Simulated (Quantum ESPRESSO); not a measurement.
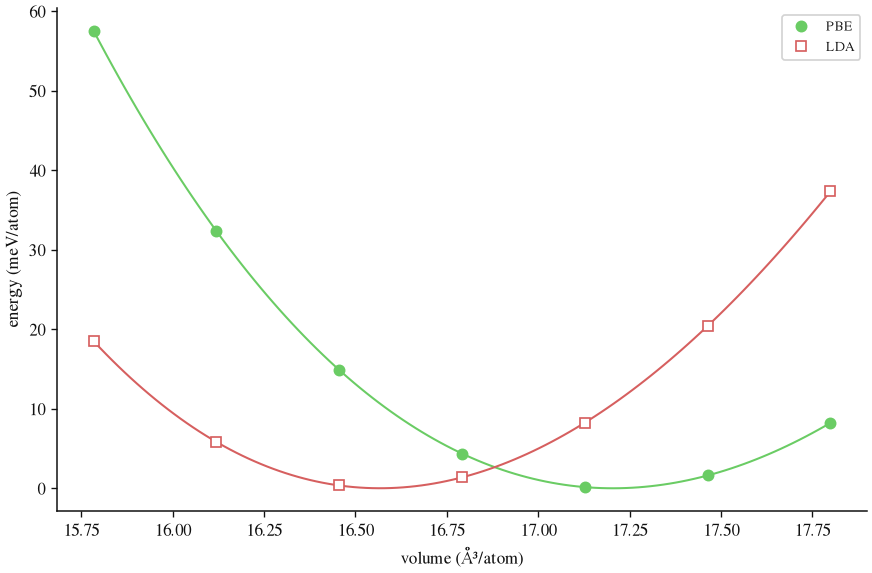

**Figure.** Energy against volume, with one curve for each functional, for SiO₂ (space group Ima2).

Settings that differ: PBE: density cutoff 5990 eV, wave cutoff 748 eV, k mesh 6×6×6, potentials SSSP-1.3-efficiency-PBE; LDA: density cutoff 4900 eV, wave cutoff 612 eV, k mesh 5×5×5, potentials GBRV-1.5-LDA.

The fitted equilibrium volumes, smallest first, are LDA 16.567, PBE 17.204 Å³/atom. The fitted bulk moduli, smallest first, are PBE 135.7, LDA 147.5 GPa.

How it was computed, with Quantum ESPRESSO 7.5: plane-wave DFT, no spin polarisation; energies at scaled volumes of the given cell, shape and fractions fixed, counted from the fit's minimum, third-order Birch-Murnaghan fit. All runs: no spin polarisation.

- occupations: Fermi–Dirac
- smearing width: 0.05 eV

Limits of the calculation: the atomic fractions, and in a volume scan the shape, are frozen while scaling, which makes layered, chain and framework solids too stiff.

Run times: 16 timed runs behind this (inputs of 12 atoms) took 2.7 to 24 min of wall time each (median 3.1 min), on 2 MPI ranks of Arm Neoverse V1 or Arm Neoverse V2. The hosts were shared with other jobs, which can slow a run.
